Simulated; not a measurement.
# MnO: single-point calculation

- system: MnO (P6₃mc, 4 atoms in the cell)
- method: DFT PBE, scalar-relativistic, plane waves, PAW, no spin polarisation

The structure derives from an entry of the Crystallography Open Database. It belongs to a series of runs on one base structure; here: no spin polarisation. Figures and captions count atoms from 1; the log counts them from 0 in places.

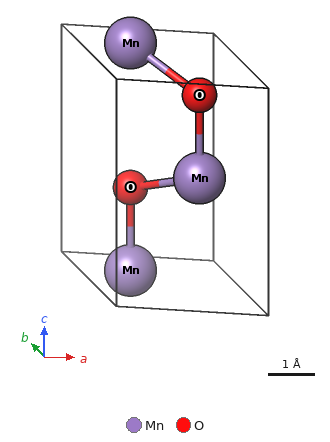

Figure 1. The structure (ball-and-stick view of the cell of the calculation, seen at an oblique angle). Near neighbours in the crystal (not all of them lie inside the picture): Mn has 4 O at 1.96 to 2.08 Å; O has 4 Mn at 1.96 to 2.08 Å.

### Input
```yaml
crystal:
  lattice:
    - [3.3717009293, 0.0, 0.0]
    - [-1.6858504646, 2.9199786587, 0.0]
    - [0.0, 0.0, 5.3855]
  atoms:
    - { symbol: Mn, position: [0.3333333333, 0.6666666667, 0.01096] }
    - { symbol: Mn, position: [0.6666666667, 0.3333333333, 0.51096] }
    - { symbol: O, position: [0.3333333333, 0.6666666667, 0.37547] }
    - { symbol: O, position: [0.6666666667, 0.3333333333, 0.87547] }
basis:
  ecutwfc: 420
kpoints:
  mp_grid: { grid: [12, 12, 8] }
hamiltonian:
  xc: pbe
scf:
  occupations: { method: gaussian, width: 0.1 }
  lower_state_search: "off"
output:
  forces: true
  stress: true
  eigenvalues: true
```

Launched with:
```bash
dft run input.yaml --threads 1 --pin off --max-ram 2560MiB --backend cpu --events-out ev --progress --plain --runs-dir out
```

### The program's output
```
Engine: dft, aarch64-unknown-linux-gnu
Pseudopotentials: kind: paw
Pseudopotential: Mn, paw, valence charge 15, recommended cutoff 420 eV (normal), Mn.paw
Pseudopotential: O, paw, valence charge 6, recommended cutoff 420 eV (normal), O.paw
Functional definition: PBE
  parameter kappa = 0.804
  parameter beta = 0.06672455060314922
  exchange = pbe_x(kappa = kappa, mu = beta*pi^2/3)
  correlation = pbe_c(beta = beta)
Crystal: 4 atoms, lattice volume = 53.022 Å³
Basis set: ecut = 420 eV, 1085 PW (Γ), exchange–correlation on 48×48×72 points (8 copies of the dense FFT grid, shifted against one another)
Bands: 26, of which v1, the nominal top of the filled ones, is band 21 counted from 1 (20 counted from 0)
Symmetry: 12 space group operations
Space group: P63mc (ITA 186), of the structure as read, at distance tolerance 3.8e-5 Å
k-points: 95 of 1152 (time reversal used)
Non-local potential: Mn, projectors of the file, l = 0: 3, l = 1: 2, l = 2: 3, l = 3: 1
Non-local potential: O, projectors of the file, l = 0: 2, l = 1: 2, l = 2: 1
PAW form: soft (Blöchl's): semilocal exchange-correlation on the pseudo side does not see the compensation charge
PAW one-centre angular grid: Mn, 590 points (default); XC on 64 Gauss nodes
PAW one-centre angular grid: O, 110 points (default); XC on 64 Gauss nodes
Initial density: superposition of atomic densities (neutral atoms: chi_scale 0, normalization atom), corrected by the library's trained network
Initial wavefunctions: pseudopotential atomic-orbital guess
Functional: x = pbe(κ = 0.804, μ = 0.2195149727645171), c = pbe(β = 0.06672455060314922)
SCF iter   1: F=—  HF=-8929.008264 eV  |F-HF|=—  |Δ(HF+E_count)|=         —  Δρ=9.20e-3  dr2=2.31e-2  ethr=1.77e-3  ⟨swp⟩=3.4  Hψ=8392  notcnv=0
preconditioner: auto → LDOS  [metal: Δε(μ)=0.004 eV  Ē_g=6.544 eV  σ=0.100 eV  W_gap=0.03  n_scr=22 (ndim 8)  ℏωp=26.0 eV  f_vac=0.017  D(μ)=9.11/eV (n_scr^D=146)  β→1.0]
SCF iter   2: F=—  HF=-8929.010326 eV  |F-HF|=—  |Δ(HF+E_count)|=   2.06e-3  Δρ=9.91e-3  dr2=1.41e-2  ethr=5.50e-5  ⟨swp⟩=2.7  Hψ=5385  notcnv=0  defer=9
SCF iter   3: F=—  HF=-8929.006695 eV  |F-HF|=—  |Δ(HF+E_count)|=   3.63e-3  Δρ=3.33e-3  dr2=2.41e-3  ethr=3.35e-5  ⟨swp⟩=2.2  Hψ=3929  notcnv=0  defer=9
SCF iter   4: F=—  HF=-8929.006310 eV  |F-HF|=—  |Δ(HF+E_count)|=   3.86e-4  Δρ=1.02e-3  dr2=3.26e-4  ethr=5.75e-6  ⟨swp⟩=1.1  Hψ=2475  notcnv=0  defer=9
SCF iter   5: F=—  HF=-8929.006277 eV  |F-HF|=—  |Δ(HF+E_count)|=   3.28e-5  Δρ=1.80e-4  dr2=7.05e-6  ethr=7.76e-7  ⟨swp⟩=2.0  Hψ=2888  notcnv=0  defer=9
SCF iter   6: F=—  HF=-8929.006283 eV  |F-HF|=—  |Δ(HF+E_count)|=   6.17e-6  Δρ=4.09e-5  dr2=6.13e-7  ethr=1.68e-8  ⟨swp⟩=2.0  Hψ=4280  notcnv=0  defer=3
SCF iter   7: F=-8929.006283 eV  HF=-8929.006283 eV  |F-HF|=5.58e-9  |Δ(HF+E_count)|=   3.76e-7  Δρ=1.07e-5  dr2=3.32e-8  ethr=2.38e-10  ⟨swp⟩=5.2  Hψ=10611  notcnv=0
SCF 1 converged in 7 iterations: F = -8929.006283 eV  dr2 = 3.32e-8
  greatest PAW one-centre occupation: 1.000 electrons in one spin orbital (limit 2), on the Mn atom at site 0 (counted from 0), in its partial waves of l = 1
SCF converged after 7 iterations
Free energy (F): -8929.006283 eV
Harris-Foulkes:  -8929.006283 eV  (|F-HF|=5.58e-9)
Internal energy: -8928.959374 eV  (E = F + TS)
E sigma→0 (E₀):  -8928.982829 eV
Entropy (-TS):   -0.046909 eV (-11.727 meV/atom)
Fermi energy:    10.001466 eV
--- Per-component energies (eV) ---
  E_band       = -625.461342
  E_kinetic    = 947.542078
  E_local      = -5194.215290  (includes V_loc(G=0)·N_el)
  E_nonlocal   = 586.949616
  E_hartree    = 2088.943737
  E_xc         = -367.109720
  E_vxc        = -468.865513  (∫ρ·V_xc dr)
  E_paw        = -2918.901253  (= ΣΔE_a)
  E_vpaw       = -674.771612  (= ΣTr[D̂ρ^β])
  E_aug_tail   = 0.004700  (compensation charges beyond the density's cutoff)
  E_ewald      = -4072.173242
  E_smearing   = -0.046909  (= −TS)
  E_closure    = -0.000000  (closes the sum)
  Σ components = -8929.006283   (vs F -8929.006283, Δ=0.00e0)
--- Forces (eV/Å), atoms counted from 1 ---
  atom   1  Mn     0.00000000    -0.00000000    -0.23175225
  atom   2  Mn    -0.00000000     0.00000000    -0.23175225
  atom   3  O      0.00000000     0.00000000     0.23160732
  atom   4  O      0.00000000     0.00000000     0.23160732
  max |Σ_I F_I| component: 2.90e-4 eV/Å
--- Stress (GPa, compression-positive) ---
      -31.749031      -0.000000       0.000000
       -0.000000     -31.749031      -0.000000
        0.000000      -0.000000     -24.115165
  P = ⅓ Tr σ = -29.2044 GPa (-292.044 kbar)
--- Band table (eV; the first three rows and the last of 95) ---
  k-point 0: bands = ["-69.2508", "-69.2474", "-38.1582", "-38.1160", "-37.9739", "-37.9739", "-37.9672", "-37.9672", "-9.9587", "-9.4926", "3.3631", "4.3023", "4.4963", "4.4963", "4.7544", "4.7544", "9.2239", "9.2239", "9.4518", "9.6417", "9.7977", "9.7977", "10.8472", "10.8472", "11.6798", "11.7371"]
  k-point 1: bands = ["-69.2506", "-69.2475", "-38.1566", "-38.1176", "-37.9736", "-37.9736", "-37.9674", "-37.9674", "-9.9406", "-9.5099", "3.3679", "4.2255", "4.5032", "4.5032", "4.7419", "4.7419", "9.2534", "9.2534", "9.5450", "9.7753", "9.7929", "9.7929", "10.8671", "10.8671", "11.6728", "11.6981"]
  k-point 2: bands = ["-69.2503", "-69.2479", "-38.1520", "-38.1222", "-37.9729", "-37.9729", "-37.9681", "-37.9681", "-9.8893", "-9.5594", "3.3929", "4.0327", "4.5238", "4.5238", "4.7057", "4.7057", "9.3361", "9.3361", "9.7656", "9.7656", "9.7914", "10.0990", "10.9353", "10.9353", "11.5874", "11.5874"]
  k-point 94: bands = ["-69.2472", "-69.2472", "-38.1348", "-38.1348", "-37.9898", "-37.9898", "-37.9861", "-37.9861", "-9.4314", "-9.4314", "3.6734", "3.6734", "4.0379", "4.0379", "4.9143", "4.9143", "9.1108", "9.1108", "9.7346", "9.7346", "10.1648", "10.1648", "10.2560", "10.2560", "10.7974", "10.7974"]
```

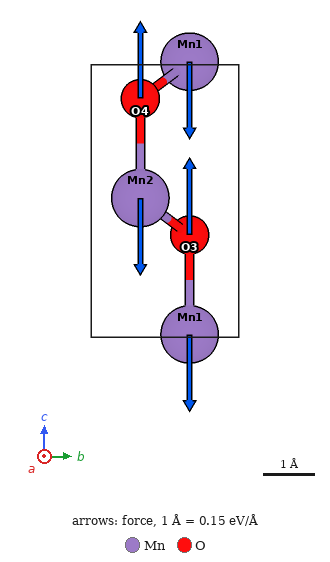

Figure 2. Forces on the atoms as blue arrows (ball-and-stick view of the cell of the calculation, along the a axis; atoms are numbered from 1 in the order of the input). The largest act on Mn1, Mn2 (0.23 eV/Å); O3, O4 (0.23 eV/Å). The geometry is not a stationary point of this energy.

### Key numbers

| quantity | value |
| --- | --- |
| outcome | converged |
| space group (tolerance 0.01 Å) | P6₃mc (186) |
| electrons treated | 42 |
| free energy | −8929.0063 eV |
| Fermi energy | 10.001 eV |
| gap on the k-point mesh | none (metallic) |
| pressure | −29.20 GPa |
| largest force (length of the vector) | 0.232 eV/Å |
| hardware | 1 thread of Arm Neoverse V1, 24 GiB of memory available, shared host |
| wall time | 11 s |
| peak memory | 0.4 GiB |

The run has no spin polarisation, so a magnetic state may lie lower. The cell is under a tension of 29 GPa at this level, so it is not at its volume of zero pressure.
